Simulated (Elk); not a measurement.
Run report: TiSe₂, single-point calculation

TiSe₂ (P-3m1, 3 atoms in the cell), computed with DFT, PBE, all-electron APW+lo, Dirac cores, scalar-relativistic bands, no spin polarisation (Elk 11.2.3 (patched build)).

The structure derives from an entry of the Crystallography Open Database. It belongs to a series of runs on one base structure; here: base; settings varied at random: lorbcnd True, lmaxapw 7.

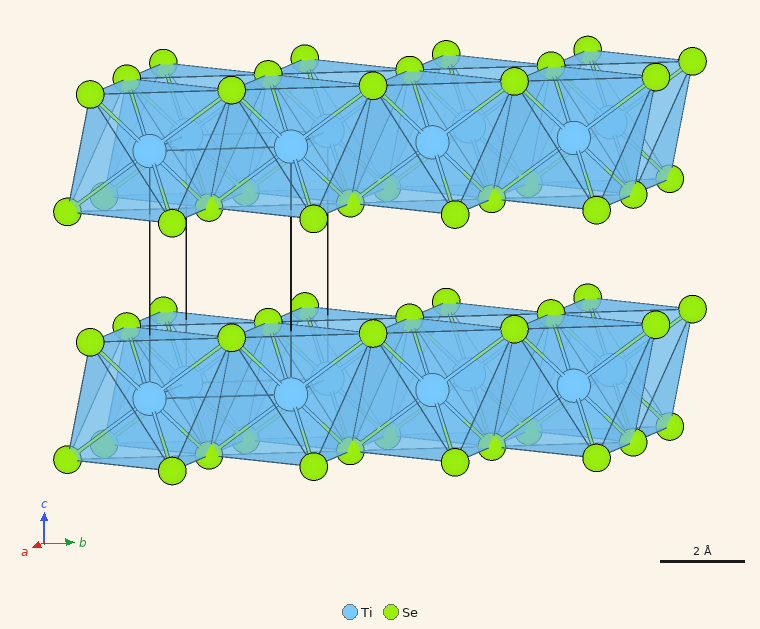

The structure as given in the input (polyhedral view of the cell of the calculation, repeated 1 × 3 × 1, seen slightly off an axis; polyhedra are completed across the faces of the cell).

The input (elk.in):
```
tasks
  0

xctype
  20

rgkmax
  7.0

gmaxvr
  12.0

lmaxapw
  7

lmaxo
  6

lmaxi
  3

nrmtscf
  1.5

nempty
  10

epspot
  1e-06

epsengy
  1e-05

maxscl
  120

lradstp
  4

swidth
  0.003

lorbcnd
  .true.

sppath
  './'

avec
  6.68207157668 0.00000000000 0.00000000000
  -3.34103578834 5.78684373534 0.00000000000
  0.00000000000 0.00000000000 11.34591565225

atoms
  2
  'Ti.in'
  1
  0.000000000000 0.000000000000 0.000000000000   0.000 0.000 0.000
  'Se.in'
  2
  0.333333333000 0.666666667000 0.255200000000   0.000 0.000 0.000
  0.666666667000 0.333333333000 0.744800000000   0.000 0.000 0.000

ngridk
  8 8 5
```

Machine: 1 thread of Intel Xeon @ 2.50GHz (Skylake/Cascade Lake), 32 GiB of memory available, shared host.

Command:
```bash
OMP_NUM_THREADS=1 elk
```

Standard output:
```
┌─────────────────────────────────┐
│ Elk code version 11.2.3 started │
└─────────────────────────────────┘

Info(readinput): the functional depends on the density's gradient
 twice the muffin-tin radial points are taken where nrmtscf is not given

┌──────────────────┐
│ Current task : 0 │
└──────────────────┘

Warning(gndstate): the lowest level lies among the core levels :   -1.907652707      -1.515259252
 is it the species file's wish, or a core state in the basis a second time?

Warning(gndstate): core states of species 2 leak from the muffin-tin :   0.8809126412E-02

┌──────────────────┐
│ Elk code stopped │
└──────────────────┘
```

INFO.OUT (set-up, first and last loops):
```
┌─────────────────────────┐
│ Elk code version 11.2.3 │
└─────────────────────────┘

All units are atomic (Hartree, Bohr, etc.)

┌─────────────────────────────────────────────────┐
│ Ground-state run starting from atomic densities │
└─────────────────────────────────────────────────┘

Lattice vectors :
   6.682071577       0.000000000       0.000000000
  -3.341035788       5.786843735       0.000000000
   0.000000000       0.000000000       11.34591565

Reciprocal lattice vectors :
  0.9403049990      0.5428853443      -0.000000000
   0.000000000       1.085770689       0.000000000
   0.000000000      -0.000000000      0.5537838901

Unit cell volume      :    438.7250469
Brillouin zone volume :   0.5653887673

Muffin-tin inner radius fraction :   0.1000000000E-01

Nuclei treated as point charges

Species : 1 (Ti)
 parameters loaded from : Ti.in
 name : titanium
 nuclear charge    :   -22.00000000
 electronic charge :    22.00000000
 atomic mass :    87256.20317
 muffin-tin radius :    2.290000000
 number of radial points in muffin-tin :    749
 inner part over the whole radius :   0.9306612033E-02
 number on inner part of muffin-tin    :    529
 approximate nuclear radius :   0.6805665174E-04
 number of mesh points to nuclear radius :    259
 atomic positions (lattice), magnetic fields (Cartesian) :
  1 :   0.00000000  0.00000000  0.00000000    0.00000000  0.00000000  0.00000000

Species : 2 (Se)
 parameters loaded from : Se.in
 name : selenium
 nuclear charge    :   -34.00000000
 electronic charge :    34.00000000
 atomic mass :    143935.2749
 muffin-tin radius :    2.290000000
 number of radial points in muffin-tin :    749
 inner part over the whole radius :   0.9515373646E-02
 number on inner part of muffin-tin    :    533
 approximate nuclear radius :   0.7785908700E-04
 number of mesh points to nuclear radius :    272
 atomic positions (lattice), magnetic fields (Cartesian) :
  1 :   0.33333333 -0.33333333  0.25520000    0.00000000  0.00000000  0.00000000
  2 :  -0.33333333  0.33333333 -0.25520000    0.00000000  0.00000000  0.00000000

Total number of atoms per unit cell :    3
Total muffin-tin volume :    150.9094065
 ratio of muffin-tin to unit cell volume :   0.3439726260

Spin treatment :
 spin-unpolarised

Number of Bravais lattice symmetries :   24
Number of crystal symmetries         :   12
Crystal has inversion symmetry
Real symmetric eigensolver will be used

k-point grid :      8     8     5
k-point offset :    0.000000000       0.000000000       0.000000000
k-point set is reduced with full crystal symmetry group
Total number of k-points :       40

Muffin-tin radius times maximum |G+k| :    7.000000000
 using average radius
Maximum |G+k| for APW functions       :    3.056768559
Maximum (1/2)|G+k|²                   :    4.671917011
Maximum |G| for potential and density :    12.00000000
Constant for pseudocharge density :    7
 order of it for each species :   14  14
 order of it for pair densities of each species (exact exchange by exxq0 0: 14) :   10  10
Radial integration step length :    4

G-vector grid sizes :     27    27    45
Number of G-vectors :    12793

Maximum angular momentum used for
 APW functions            :    7
 outer part of muffin-tin :    6
 inner part of muffin-tin :    3

Total nuclear charge    :   -90.00000000
Total core charge       :    66.00000000
Total valence charge    :    24.00000000
Total excess charge     :    0.000000000
Total electronic charge :    90.00000000

Effective Wigner radius, rₛ :    1.051849900

Number of empty states         :     30
Total number of valence states :     43
Total number of core states    :     66

Conduction state local-orbitals added automatically
Third-order local-orbitals added for an l without core states : F
Total number of local-orbitals :    180

Exchange-correlation functional :     20     0     0
 Perdew-Burke-Ernzerhof, Phys. Rev. Lett. 77, 3865 (1996)
 gradient requirement :    1
 generalised gradient approximation (GGA)

Smearing type :    3
 Fermi-Dirac
Smearing width :   0.3000000000E-02
Effective electronic temperature (K) :    947.3250744

Mixing type :    3
 Broyden mixing, J. Phys. A: Math. Gen. 17, L317 (1984)

Kohn-Sham potential initialised from atomic data

┌──────────────────────────────┐
│ Self-consistent loop started │
└──────────────────────────────┘

┌─────────────────┐
│ Loop number : 1 │
└─────────────────┘

Energies :
 Fermi                       :     0.10603609493220
 sum of occupied eigenvalues :     -3321.8029832587
 electron kinetic            :      5837.3678565105
 core electron kinetic       :      5737.5391766634
 Coulomb                     :     -11334.376375513
 Coulomb potential           :     -8868.0961900996
 nuclear-nuclear             :     -722.44992083629
 electron-nuclear            :     -12370.617285376
 Hartree                     :      1758.6908306996
 Madelung                    :     -6900.3282804630
 xc potential                :     -291.07464966953
 exchange                    :     -213.85970139928
 correlation                 :     -4.3080842445338
 electron entropic           :    -0.52222677586892E-03
 total energy                :     -5715.1768268729

Charges :
 core                        :    66.00000000
 valence                     :    24.00000000
 interstitial                :    5.655093422
 muffin-tins (core leakage)
  species : 1 (Ti)
   atom 1                    :    19.80570701     ( -0.7469582695E-06)
  species : 2 (Se)
   atom 1                    :    32.26959979     (  0.8996751901E-02)
   atom 2                    :    32.26959979     (  0.8996751901E-02)
 total in muffin-tins        :    84.34490658
 total calculated charge     :    89.98161445
 total charge                :    90.00000000
 error                       :   0.1838554600E-01

┌─────────────────┐
│ Loop number : 2 │
└─────────────────┘

Energies :
 Fermi                       :     0.10671795528047
 sum of occupied eigenvalues :     -3321.7309910861
 electron kinetic            :      5837.3550067883
 core electron kinetic       :      5737.5096812281
 Coulomb                     :     -11334.398700953
 Coulomb potential           :     -8868.0830450969
 nuclear-nuclear             :     -722.44992083629
 electron-nuclear            :     -12370.677062158
 Hartree                     :      1758.7282820413
 Madelung                    :     -6900.3571784048
 xc potential                :     -291.00295277743
 exchange                    :     -213.86334149870
 correlation                 :     -4.3081449147969
 electron entropic           :    -0.53270651170830E-03
 total energy                :     -5715.2157132850

Charges :
 core                        :    66.00000000
 valence                     :    24.00000000
 interstitial                :    5.652622356
 muffin-tins (core leakage)
  species : 1 (Ti)
   atom 1                    :    19.81745210     ( -0.7469612004E-06)
  species : 2 (Se)
   atom 1                    :    32.26496277     (  0.8996769220E-02)
   atom 2                    :    32.26496277     (  0.8996769220E-02)
 total in muffin-tins        :    84.34737764
 total calculated charge     :    89.98161376
 total charge                :    90.00000000
 error                       :   0.1838623654E-01

RMS change in Kohn-Sham potential (target) :   0.2094634601     (  0.1000000000E-05)
Absolute change in total energy (target)   :   0.3888641206E-01 (  0.1000000000E-04)

[... loops left out ...]

┌──────────────────┐
│ Loop number : 17 │
└──────────────────┘

Energies :
 Fermi                       :     0.20914601361857
 sum of occupied eigenvalues :     -3312.1936718072
 electron kinetic            :      5838.8632595191
 core electron kinetic       :      5736.8479926365
 Coulomb                     :     -11334.973385621
 Coulomb potential           :     -8867.1900087176
 nuclear-nuclear             :     -722.44992083629
 electron-nuclear            :     -12372.721809826
 Hartree                     :      1760.1983450408
 Madelung                    :     -6901.3783812627
 xc potential                :     -283.86692260871
 exchange                    :     -213.99467193925
 correlation                 :     -4.3073909356126
 electron entropic           :    -0.65940104588195E-03
 total energy                :     -5714.4128483782

Charges :
 core                        :    66.00000000
 valence                     :    24.00000000
 interstitial                :    5.515840346
 muffin-tins (core leakage)
  species : 1 (Ti)
   atom 1                    :    20.06762099     ( -0.7470151449E-06)
  species : 2 (Se)
   atom 1                    :    32.20826933     (  0.8809126417E-02)
   atom 2                    :    32.20826933     (  0.8809126417E-02)
 total in muffin-tins        :    84.48415965
 total calculated charge     :    89.98191359
 total charge                :    90.00000000
 error                       :   0.1808640850E-01

RMS change in Kohn-Sham potential (target) :   0.1433912164E-07 (  0.1000000000E-05)
Absolute change in total energy (target)   :   0.2999930985E-05 (  0.1000000000E-04)

Convergence targets achieved

┌──────────────────┐
│ Loop number : 18 │
└──────────────────┘

Energies :
 Fermi                       :     0.20914600740096
 sum of occupied eigenvalues :     -3312.1936722278
 electron kinetic            :      5838.8632590524
 core electron kinetic       :      5736.8479921566
 Coulomb                     :     -11334.973385523
 Coulomb potential           :     -8867.1900084675
 nuclear-nuclear             :     -722.44992083629
 electron-nuclear            :     -12372.721809868
 Hartree                     :      1760.1983451807
 Madelung                    :     -6901.3783812896
 xc potential                :     -283.86692281260
 exchange                    :     -213.99467194560
 correlation                 :     -4.3073909362187
 electron entropic           :    -0.65940105710515E-03
 total energy                :     -5714.4128487539

Charges :
 core                        :    66.00000000
 valence                     :    24.00000000
 interstitial                :    5.515840328
 muffin-tins (core leakage)
  species : 1 (Ti)
   atom 1                    :    20.06762103     ( -0.7470149068E-06)
  species : 2 (Se)
   atom 1                    :    32.20826932     (  0.8809126412E-02)
   atom 2                    :    32.20826932     (  0.8809126412E-02)
 total in muffin-tins        :    84.48415967
 total calculated charge     :    89.98191359
 total charge                :    90.00000000
 error                       :   0.1808640854E-01

┌──────────────────────────────┐
│ Self-consistent loop stopped │
└──────────────────────────────┘

Warning : the lowest level lies among the core levels :   -1.907652707      -1.515259252

Warning : core states of species 2 leak from the muffin-tin :   0.8809126412E-02

Wrote STATE.OUT
```

File EVALCORE.OUT:
```
Species :    1 (Ti), atom :    1
 n =  1, l =  0, k =  1 :   -178.5082531
 n =  2, l =  0, k =  1 :   -19.34550267
 n =  2, l =  1, k =  1 :   -16.08047306
 n =  2, l =  1, k =  2 :   -15.86837972

Species :    2 (Se), atom :    1
 n =  1, l =  0, k =  1 :   -458.9768895
 n =  2, l =  0, k =  1 :   -58.61120594
 n =  2, l =  1, k =  1 :   -52.53462289
 n =  2, l =  1, k =  2 :   -50.99997803
 n =  3, l =  0, k =  1 :   -7.419735115
 n =  3, l =  1, k =  1 :   -5.342072426
 n =  3, l =  1, k =  2 :   -5.126309794
 n =  3, l =  2, k =  2 :   -1.548096022
 n =  3, l =  2, k =  3 :   -1.515259252

Species :    2 (Se), atom :    2
 n =  1, l =  0, k =  1 :   -458.9768895
 n =  2, l =  0, k =  1 :   -58.61120594
 n =  2, l =  1, k =  1 :   -52.53462289
 n =  2, l =  1, k =  2 :   -50.99997803
 n =  3, l =  0, k =  1 :   -7.419735115
 n =  3, l =  1, k =  1 :   -5.342072426
 n =  3, l =  1, k =  2 :   -5.126309794
 n =  3, l =  2, k =  2 :   -1.548096022
 n =  3, l =  2, k =  3 :   -1.515259252
```

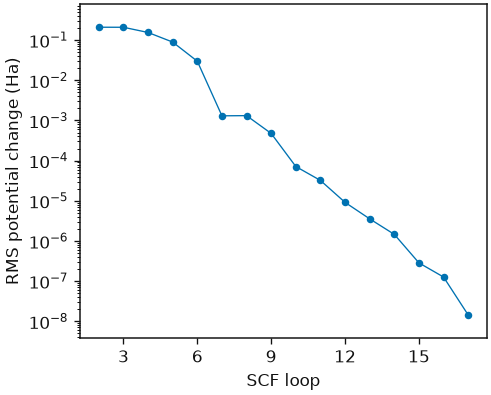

Convergence of the self-consistent field: RMS potential change against the SCF loop. The residual falls almost steadily, with no more than small rises.

Summary:

| quantity | value |
| --- | --- |
| outcome | converged |
| space group (tolerance 0.01 Å) | P-3m1 (164) |
| total energy | −5714.412849 hartree |
| Fermi energy | 0.209146 hartree |
| wall time | 39 s |
| peak memory | 0.07 GiB |

Remarks:

Settings noted for this run: base; settings drawn wide: lorbcnd True, lmaxapw 7. Warnings of the run: the lowest level lies among the core levels :   -1.907652707      -1.515259252 is it the species file's wish, or a core state in the basis a second time?; core states of species 2 leak from the muffin-tin.
